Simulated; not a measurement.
**NiO: density, localisation and related maps**

```yaml
crystal:
  lattice:
    - [2.06589, 0.00074, 2.06617]
    - [-2.06640, 2.06669, 0.00129]
    - [-8.19018, -8.18231, 8.18308]
  atoms:
    - { symbol: Ni, position: [0.33333, 0.66667, 0.16668] }
    - { symbol: Ni, position: [0.66667, 0.33333, 0.83334] }
    - { symbol: Ni, position: [0.00000, 0.00000, 0.50001] }
    - { symbol: Ni, position: [0.66665, 0.33334, 0.33334] }
    - { symbol: Ni, position: [0.99999, 0.00001, 0.00001] }
    - { symbol: Ni, position: [0.33332, 0.66667, 0.66668] }
    - { symbol: O, position: [0.66662, 0.33331, 0.08334] }
    - { symbol: O, position: [0.33328, 0.66664, 0.41668] }
    - { symbol: O, position: [0.99995, 0.99997, 0.75001] }
    - { symbol: O, position: [0.66669, 0.33339, 0.58334] }
    - { symbol: O, position: [0.00002, 0.00006, 0.25001] }
    - { symbol: O, position: [0.33336, 0.66672, 0.91668] }
```

Space group R-3m; the program warned that a starting moment wasn't kept; spin-polarised.

The calculation used an electronic-structure code, DFT PBEsol, scalar-relativistic, plane waves, PAW.

The density is the valence pseudo-density of a PAW calculation; it isn't the true density close to the nuclei.

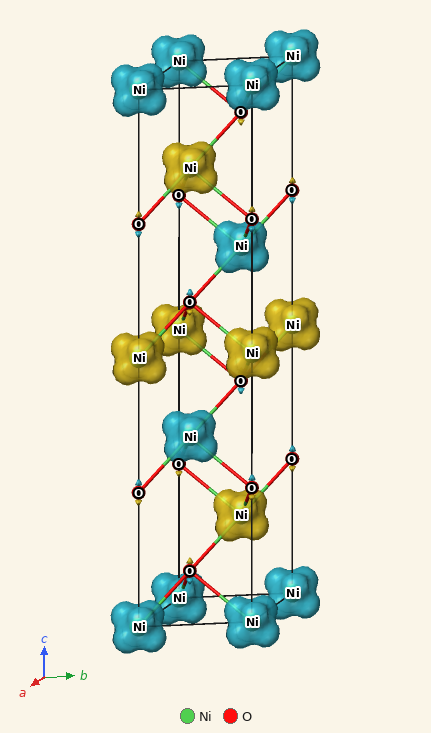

Figure 1. Isosurfaces of the spin density (up minus down) at +0.2 (yellow) and −0.2 e/Å³ (cyan), seen slightly off an axis. Sticks mark near contacts.

Question: Where is the spin, and how is it ordered?

Answer: The largest spin moments sit on Ni: +1.3 μB (×3) and −1.3 μB (×3) in one cell of 12 atoms: antiferromagnetic in this solution, which needn't be the ground state, with some nearest magnetic neighbours parallel and some opposed. The cell of the calculation (4 atoms) carries 0.0 μB of net spin moment.

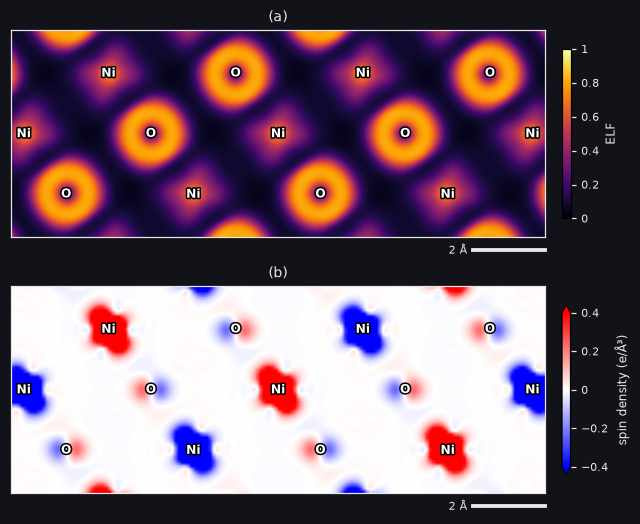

Figure 2. (a) ELF; (b) spin density (up minus down) on the (110) plane of the conventional cell.

Question: What does the map show?

Answer: The section cuts through Ni and O sites. Ni–O (2.06 Å): the ELF peaks at about 0.80 in the valence shell of O, 0.6 Å from its nucleus, and is about 0.15 at the midpoint: no shared electron pair shows on this line. The features right at Ni lie inside the PAW spheres, where the map follows smoothed inner orbitals and isn't to be read closely.

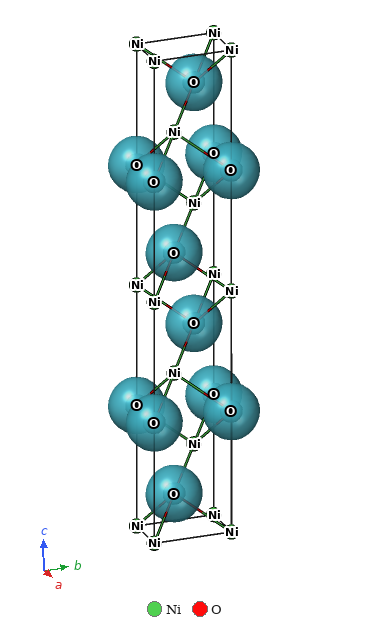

Figure 3. Isosurface of the ELF at 0.65 (cyan), seen slightly off an axis. Only the valence region is drawn (cores and ρ < 0.01 e/Å³ removed). Sticks mark near contacts.

Question: What do the ELF domains correspond to?

Answer: The ELF exceeds this value in six regions wrapped around O (the valence shell of each), counted in one cell of 12 atoms. Any copies at cell faces, edges or corners count once.

Question: Does the calculation make it a metal, or give it a gap?

Answer: It is gapped, with a Kohn–Sham gap of 0.75 eV on the k-point mesh, an upper bound to the gap of this method.

Run time: the PBEsol cell relaxation behind this (4 atoms in its input) needed 10 min on 2 threads of Intel Xeon 6975P-C (Granite Rapids), with a peak memory of 2.5 GiB. Command: `dft run input.yaml --threads 2 --pin off --max-ram 5120MiB --backend cpu --events-out ev --progress --plain --runs-dir out`. The host was shared with other jobs. The program was a development build.
